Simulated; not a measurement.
# FeSb2 (Pnnm): relaxation of cell and atoms with PBEsol

Aim: the relaxation of cell and atoms of FeSb2 with PBEsol.

All numbers are computed with an electronic-structure code; they aren't measurements. Logs are shortened: lines on timing, memory, paths and dates and some standing lists are left out, and cuts for length are marked.

### Step 1. The structure

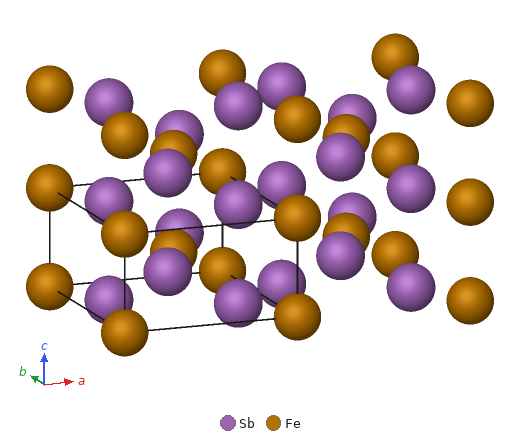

The structure, seen slightly off an axis (antimony purple, iron orange).

### Step 2. Relaxation of cell and atoms, PBEsol, collinear spin, ferromagnetic start

input.yaml

```yaml
crystal:
  lattice:
    - [5.823, 0.0, 0.0]
    - [0.0, 6.523, 0.0]
    - [0.0, 0.0, 3.194]
  atoms:
    - { symbol: Sb, position: [0.3118, 0.1437, 0.5] }
    - { symbol: Sb, position: [0.6882, 0.8563, 0.5] }
    - { symbol: Sb, position: [0.8118, 0.3563, 0.0] }
    - { symbol: Sb, position: [0.1882, 0.6437, 0.0] }
    - { symbol: Fe, position: [0.5, 0.5, 0.5], spin: 3.0 }
    - { symbol: Fe, position: [0.0, 0.0, 0.0], spin: 3.0 }
hamiltonian:
  xc: pbesol
  pseudopotentials: { kind: paw }
magnetization:
  spin_polarized: true
kpoints:
  mp_grid: { grid: [5, 4, 8] }
scf:
  occupations: { method: fermi_dirac, width: 0.05 }
output:
  forces: true
  stress: true
  eigenvalues: true
relax:
  f_tol: 0.01
  max_steps: 40
  cell: { stress_tol: 0.05 }
```

Potentials or basis: built-in PAW.

Started as:

```
dft run input.yaml --threads 2 --pin off --max-ram 5632MiB --backend cpu --events-out ev --progress --plain --runs-dir out
```

Standard output:

```text
Warning: RAYON_NUM_THREADS=2 ignored (pool sized by the plan → 2); use --threads N
Engine: dft, aarch64-unknown-linux-gnu
Pseudopotentials: kind: paw
Pseudopotential: Sb, paw, valence charge 15, recommended cutoff 420 eV (normal), Sb.paw
Pseudopotential: Fe, paw, valence charge 16, recommended cutoff 420 eV (normal), Fe.paw
Functional definition: PBEsol
  exchange = pbesol_x
  correlation = pbesol_c
Crystal: 6 atoms, lattice volume = 121.319 Å³
Basis set: ecut = 420 eV, 2381 PW (Γ), exchange–correlation on 80×90×48 points (8 copies of the dense FFT grid, shifted against one another)
Bands: 59, of which v1, the nominal top of the filled ones, is band 46 counted from 1 (45 counted from 0)
Symmetry: 8 space group operations
Space group: Pnnm (ITA 58), of the structure as read, at distance tolerance 5.0e-5 Å
Magnetic group: BNS 58.393 (UNI 491), of the structure as read, at distance tolerance 5.0e-5 Å
k-points: 45 of 160
Non-local potential: Sb, projectors of the file, l = 0: 2, l = 1: 2, l = 2: 2, l = 3: 2
Non-local potential: Fe, projectors of the file, l = 0: 3, l = 1: 2, l = 2: 3, l = 3: 1
PAW form: soft (Blöchl's): semilocal exchange-correlation on the pseudo side does not see the compensation charge
PAW frozen core: Sb, regenerated for the run's functional, and the local potential with it (the file was generated under x = pbe(κ = 0.804, μ = 0.2195149727645171), c = pbe(β = 0.06672455060314922))
PAW frozen core: Fe, regenerated for the run's functional, and the local potential with it (the file was generated under x = pbe(κ = 0.804, μ = 0.2195149727645171), c = pbe(β = 0.06672455060314922))
PAW one-centre angular grid: Sb, 590 points (default); XC on 64 Gauss nodes
PAW one-centre angular grid: Fe, 590 points (default); XC on 64 Gauss nodes
Initial density: superposition of atomic densities (chi_scale 0.1, normalization cell)
Starting moments: Σ|m| = 6 μB on 2 of 6 sites
Initial wavefunctions: pseudopotential atomic-orbital guess
Functional: x = pbesol(κ = 0.804, μ = 0.12345679012345678), c = pbesol(β = 0.046)
iter 1 solved again at ethr=2.01e-3 eV; its pass at ethr=3.10e-3 eV (dr2=1.85e0 eV) is discarded
SCF iter   1: F=—  HF=-34527.582236 eV  |F-HF|=—  |Δ(HF+E_count)|=         —  Δρ=2.80e-2 (↑2.80e-2 ↓2.56e-2)  dr2=1.87e0  dr2_m=5.06e-1  M=3.821 μB ∫|m|=5.607 μB  β_m=0.30  ethr=2.01e-3  ⟨swp⟩=1.6  Hψ=27092  notcnv=0
Mixer restart at iter 1: flushing history
preconditioner: auto → Kerker (q_TF=auto, 2.605 Å⁻¹)  [metal: Δε(μ)=0.016 eV  Ē_g=20.788 eV  σ=0.050 eV  W_gap=0.08  n_scr=38 (ndim 8)  ℏωp=29.4 eV  f_vac=0.000  D(μ)=5.04/eV (n_scr^D=38)]
spin=Collinear: Kerker preconditioning applied to the charge; magnetization (m = ρ↑ − ρ↓) channel mixes plain (no charge-response kernel on spin).
SCF iter   2: F=—  HF=-34528.242480 eV  |F-HF|=—  |Δ(HF+E_count)|=   6.60e-1  Δρ=2.78e-2 (↑2.02e-2 ↓2.78e-2)  dr2=1.92e0  dr2_m=4.65e-1  M=3.543 μB ∫|m|=5.381 μB  β_m=0.65  ethr=2.01e-3  ⟨swp⟩=1.5  Hψ=5568  notcnv=0
SCF iter   3: F=—  HF=-34529.658017 eV  |F-HF|=—  |Δ(HF+E_count)|=    1.42e0  Δρ=2.71e-2 (↑1.51e-2 ↓2.71e-2)  dr2=1.62e0  dr2_m=4.00e-1  M=3.187 μB ∫|m|=4.914 μB  β_m=0.33  ethr=2.01e-3  ⟨swp⟩=2.7  Hψ=6922  notcnv=0  defer=2
SCF iter   4: F=—  HF=-34530.177836 eV  |F-HF|=—  |Δ(HF+E_count)|=   5.20e-1  Δρ=1.92e-2 (↑1.92e-2 ↓1.41e-2)  dr2=3.61e-1  dr2_m=2.62e-1  M=2.663 μB ∫|m|=4.323 μB  β_m=0.49  ethr=1.76e-3  ⟨swp⟩=2.5  Hψ=7319  notcnv=0  defer=421
SCF iter   5: F=—  HF=-34530.333080 eV  |F-HF|=—  |Δ(HF+E_count)|=   1.55e-1  Δρ=1.81e-2 (↑1.81e-2 ↓6.45e-3)  dr2=6.51e-1  dr2_m=4.41e-2  M=1.967 μB ∫|m|=3.188 μB  β_m=0.84  ethr=3.92e-4  ⟨swp⟩=3.1  Hψ=8514  notcnv=0  defer=419
SCF iter   6: F=—  HF=-34530.425969 eV  |F-HF|=—  |Δ(HF+E_count)|=   9.29e-2  Δρ=6.82e-3 (↑2.80e-3 ↓6.82e-3)  dr2=2.23e-2  dr2_m=2.33e-2  M=1.925 μB ∫|m|=3.014 μB  β_m=0.92  ethr=3.92e-4  ⟨swp⟩=3.0  Hψ=8861  notcnv=0  defer=432
[... 119 lines left out ...]
SCF 6 converged in 10 iterations: F = -34530.608341 eV  dr2 = 7.22e-12
relax step   6: F+E_penalty+E_count = -34530.60834105 eV  Δ(F+E_penalty+E_count) = +2.119e-3 eV  max|allowed force component| = 2.930e-3 eV/Å  Δτ_max = 0.0000 Å  P = +0.004 GPa  Ω = 115.748 Å³  stress off target by 2.43e-2 GPa  SCF on the basis re-selected at this cell (its energy is not comparable with the rows above)  (10 SCF iters)
basis re-selected at this cell: Δ(F+E_penalty+E_count) = +2.119e-3 eV, ΔP = +0.004 GPa vs the last step (what re-selecting the basis moved, of the pressure what is left beyond the Pulay correction that the steps carried, after the strain that the cell walked since its last selection, with what the two solves' SCF thresholds leave and, on support functions, any second-order correction that the steps lacked; it is no measure of the basis error at this ecutwfc). This SCF's stress stands 2.43e-2 GPa from its target on what of the cell is left free (relax.cell.stress_tol is 5.00e-2 GPa) and its largest allowed force component is 2.93e-3 eV/Å (relax.f_tol is 1.00e-2 eV/Å): within both
SCF converged after 10 iterations
Magnetization: 0.0000 μB (46.0000 up, 46.0000 down)
Absolute magnetization: 0.0000 μB (∫|ρ↑−ρ↓|, with the PAW one-centre terms)
Spin contamination: 0.0000 ħ² per cell (⟨S²⟩ above its minimum at these occupations)
Per-site moments (μB) at R_I (Å): [(-4.715704939681859e-10, 1.0420820835426363), (-4.715703243100612e-10, 1.042082083542636), (-4.715703956124792e-10, 1.0420820835426363), (-4.715705796044711e-10, 1.0420820835426359), (6.223872517195022e-9, 1.042082083542636), (6.223872134805546e-9, 1.0420820835426359)]
Free energy (F): -34530.608341 eV
Harris-Foulkes:  -34530.608341 eV  (|F-HF|=0.00e0)
Internal energy: -34530.592776 eV  (E = F + TS)
E sigma→0 (E₀):  -34530.600559 eV
Entropy (-TS):   -0.015565 eV (-2.594 meV/atom)
Fermi energy:    14.233663 eV
--- Per-component energies (eV) ---
  E_band       = -944.068266
  E_kinetic    = 1550.650473
  E_local      = -10778.883696  (includes V_loc(G=0)·N_el)
  E_nonlocal   = 1898.763383
  E_hartree    = 4832.954719
  E_xc         = -790.455573
  E_vxc        = -697.973764  (∫ρ·V_xc dr)
  E_paw        = -20674.674336  (= ΣΔE_a)
  E_vpaw       = -2582.535941  (= ΣTr[D̂ρ^β])
  E_aug_tail   = 0.001605  (compensation charges beyond the density's cutoff)
  E_ewald      = -10570.635183
  E_core_change = 1.685831  (= ΣΔE_core)
  E_smearing   = -0.015565  (= −TS)
  E_closure    = 0.000000  (closes the sum)
  Σ components = -34530.608341   (vs F -34530.608341, Δ=0.00e0)
--- Forces (eV/Å), atoms counted from 1 ---
  atom   1  Sb    -0.00261611    -0.00292967     0.00000000
  atom   2  Sb     0.00261611     0.00292967    -0.00000000
  atom   3  Sb    -0.00261611     0.00292967     0.00000000
  atom   4  Sb     0.00261611    -0.00292967    -0.00000000
  atom   5  Fe     0.00000000     0.00000000     0.00000000
  atom   6  Fe     0.00000000     0.00000000     0.00000000
  max |Σ_I F_I| component: 6.94e-18 eV/Å
--- Stress (GPa, compression-positive) ---
        0.004692       0.000000      -0.000000
        0.000000       0.024312       0.000000
       -0.000000       0.000000      -0.015519
  P = ⅓ Tr σ = 0.0045 GPa (0.045 kbar)
--- Band table (eV; the first three rows and the last of 90) ---
  k-point 0 ↑: bands = ["-71.8397", "-71.8396", "-38.2411", "-38.2410", "-38.1398", "-38.1398", "-37.8429", "-37.8428", "-14.5643", "-14.5535", "-14.4857", "-14.4826", "-14.4402", "-14.4161", "-14.3945", "-14.3791", "-14.3783", "-14.3698", "-14.3625", "-14.3507", "-14.3498", "-14.3456", "-14.3358", "-14.3288", "-14.3208", "-14.2913", "-14.2898", "-14.2674", "1.3211", "4.2188", "4.4519", "4.8966", "8.1116", "9.1966", "10.4422", "11.1450", "11.2484", "12.0951", "12.7343", "13.0944", "13.0956", "13.1090", "13.5985", "13.8760", "13.9060", "13.9915", "15.3539", "16.6596", "18.1190", "18.5981", "18.6894", "19.6490", "20.2802", "20.6251", "20.9617", "21.7233", "22.4835", "23.7938", "23.8130"]
  k-point 1 ↑: bands = ["-71.8395", "-71.8394", "-38.2446", "-38.2445", "-38.1395", "-38.1395", "-37.8426", "-37.8425", "-14.5449", "-14.5351", "-14.4620", "-14.4591", "-14.4481", "-14.4260", "-14.4001", "-14.3867", "-14.3719", "-14.3641", "-14.3604", "-14.3582", "-14.3570", "-14.3486", "-14.3407", "-14.3384", "-14.3184", "-14.2910", "-14.2874", "-14.2675", "1.5670", "4.4308", "4.6661", "5.0968", "8.3798", "9.4073", "10.5381", "11.2481", "11.4379", "12.2022", "12.5080", "13.0670", "13.0674", "13.0966", "13.5717", "13.7164", "13.8075", "13.9696", "15.0459", "15.4944", "17.5757", "17.8359", "18.8662", "18.9556", "18.9980", "19.0566", "20.5588", "21.5571", "23.2210", "23.7749", "23.7851"]
  k-point 2 ↑: bands = ["-71.8390", "-71.8389", "-38.2530", "-38.2529", "-38.1387", "-38.1387", "-37.8419", "-37.8418", "-14.5025", "-14.4965", "-14.4648", "-14.4488", "-14.4143", "-14.4054", "-14.4035", "-14.4019", "-14.3751", "-14.3746", "-14.3651", "-14.3616", "-14.3558", "-14.3521", "-14.3459", "-14.3434", "-14.3125", "-14.2914", "-14.2824", "-14.2680", "2.2980", "5.0169", "5.2937", "5.6776", "9.1571", "9.9603", "10.7001", "11.0454", "11.4496", "11.8320", "12.4973", "12.6814", "12.7581", "12.9467", "13.4103", "13.4670", "13.5189", "13.8705", "14.2437", "15.4255", "15.4777", "16.2015", "16.4830", "18.3838", "18.7666", "19.3112", "19.4639", "21.0884", "21.5205", "22.2400", "22.6493"]
  k-point 44 ↓: bands = ["-71.8382", "-71.8382", "-38.2648", "-38.2648", "-38.1376", "-38.1376", "-37.8408", "-37.8408", "-14.4852", "-14.4852", "-14.4545", "-14.4545", "-14.4349", "-14.4349", "-14.4013", "-14.4013", "-14.3926", "-14.3926", "-14.3448", "-14.3448", "-14.3207", "-14.3207", "-14.3025", "-14.3025", "-14.2953", "-14.2953", "-14.2786", "-14.2786", "5.3603", "5.3603", "6.6232", "6.6232", "8.6091", "8.6091", "9.1651", "9.1651", "11.9227", "11.9227", "12.1488", "12.1488", "13.1312", "13.1312", "13.3001", "13.3001", "14.2495", "14.2495", "14.4604", "14.4604", "16.4063", "16.4063", "16.9354", "16.9354", "17.9371", "17.9371", "19.1893", "19.1893", "19.9130", "19.9130", "21.1771"]
--- Relaxed structure (5 steps of the walk, 5 accepted, 1 SCFs on fresh bases) ---
  F+E_penalty+E_count = -34530.60834105 eV   max|allowed force component| = 2.930e-3 eV/Å   (the final SCF, on the basis selected at the relaxed cell)
  cell:  # Å, volume = 115.7485 Å³
    - [5.7737206437337285, 1.1326983119009908e-34, 5.663500251942821e-35]
    - [1.2688633159076356e-34, 6.429239466002235, 3.172158289769089e-35]
    - [5.902361325580219e-34, 1.5532536528472283e-35, 3.118171305327114]
  atoms:
    - { symbol: Sb, position: [0.3090913985905647, 0.14644195619791775, 0.5] }
    - { symbol: Sb, position: [0.6909086014094356, 0.8535580438020824, 0.5] }
    - { symbol: Sb, position: [0.8090913985905647, 0.35355804380208233, 1.609473034045319e-35] }
    - { symbol: Sb, position: [0.19090860140943539, 0.6464419561979178, 1.3669169088928371e-34] }
    - { symbol: Fe, position: [0.5, 0.5000000000000001, 0.5] }
    - { symbol: Fe, position: [-8.689009339284981e-20, -1.7729301200641905e-19, -3.7702184216893628e-34] }
```

Wall time 2.9 min (2 threads of Arm Neoverse V2, shared host); peak memory 0.74 GiB.

Results:

```yaml
Free_energy: -34530.6083 eV
Relaxed_volume: 19.29 Å³/atom
Relaxed_cell: a = 5.774 Å, b = 6.429 Å, c = 3.118 Å, α = 90.00°, β = 90.00°, γ = 90.00°
Space_group_after_relaxing: Pnnm (No. 58)
Energy_gained_by_relaxing: 18.0 meV/atom
Ionic_steps: 6
Pressure_after_relaxing: 0.0 GPa
Largest_force_after_relaxing: 0.004 eV/Å
Band_gap_on_the_k_mesh: none (metal or under the smearing width)
Net_moment: 0.00 μB per cell
Absolute_moment: 0.00 μB per cell
```

Forces on the atoms (eV/Å):
```
Sb  -0.003 -0.003  0.000
Sb   0.003  0.003  0.000
Sb  -0.003  0.003  0.000
Sb   0.003 -0.003  0.000
Fe   0.000  0.000  0.000
Fe   0.000  0.000  0.000
```

The path:
```tsv
step	energy change (eV)	largest force (eV/Å)	volume (Å³)
1	0.0000	0.3152	121.32
2	-0.0400	0.2561	112.26
3	-0.1080	0.0232	116.08
4	-0.1103	0.0098	115.83
5	-0.1104	0.0040	115.75
6	-0.1082	0.0039	115.75
```

Final structure:
```
Sb Fe
1.0
     5.77372    0.00000    0.00000
     0.00000    6.42924    0.00000
     0.00000    0.00000    3.11817
Sb Fe
4 2
Direct
  0.30909 0.14644 0.50000
  0.69091 0.85356 0.50000
  0.80909 0.35356 0.00000
  0.19091 0.64644 0.00000
  0.50000 0.50000 0.50000
  0.00000 0.00000 0.00000
```

Levels at points of the mesh, in eV from the Fermi level:
Spin up:
| k point | band 42 | band 43 | band 44 | band 45 | band 46 | band 47 | band 48 | band 49 | band 50 | band 51 |
| --- | --- | --- | --- | --- | --- | --- | --- | --- | --- | --- |
| (0.00, 0.00, 0.00) | -1.12 | -0.64 | -0.36 | -0.33 | -0.24 | 1.12 | 2.43 | 3.89 | 4.36 | 4.46 |
| (0.00, 0.00, -0.50) | -2.10 | -1.05 | -1.05 | -0.37 | -0.37 | 0.24 | 0.24 | 1.49 | 1.49 | 2.08 |
| (0.00, -0.50, 0.00) | -1.11 | -0.41 | -0.41 | -0.27 | -0.27 | 2.10 | 2.10 | 2.63 | 2.63 | 3.62 |
| (0.00, -0.50, -0.50) | -1.39 | -1.01 | -1.01 | -0.50 | -0.50 | 0.18 | 0.18 | 0.74 | 0.74 | 2.03 |
Spin down:
```tsv
k point	band 44	band 45	band 46	band 47	band 48	band 49
(0.00, 0.00, 0.00)	-0.36	-0.33	-0.24	1.12	2.43	3.89
(0.00, 0.00, -0.50)	-1.05	-0.37	-0.37	0.24	0.24	1.49
(0.00, -0.50, 0.00)	-0.41	-0.27	-0.27	2.10	2.10	2.63
(0.00, -0.50, -0.50)	-1.01	-0.50	-0.50	0.18	0.18	0.74
```

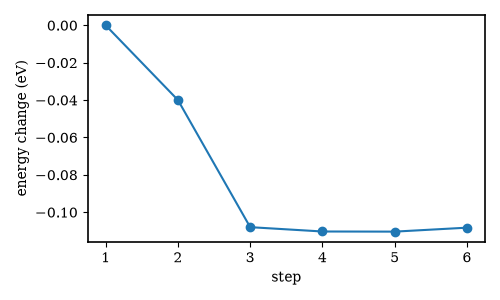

Energy along the run.

Caveat: the starting moments collapsed, and a magnetic state may lie lower; the plane-wave basis is chosen anew once the cell has moved, so the energies of steps on either side of that aren't comparable; the starting moments weren't kept. Zero-point motion and thermal expansion aren't in these numbers.

### Step 3. For comparison

An earlier run on the cell as given: functional PBEsol; potentials or basis built-in PAW; cutoff 420 eV (not typed: the program's choice for these potentials); k mesh 5 × 4 × 8; occupations fermi-dirac, width 0.05 eV; collinear spin, ferromagnetic start; starting moments [0.0, 0.0, 0.0, 0.0, 3.0, 3.0] μB.

- Pressure: -4.9 GPa
- Largest force: 0.315 eV/Å
- Net moment: 0.00 μB per cell
- Absolute moment: 0.00 μB per cell
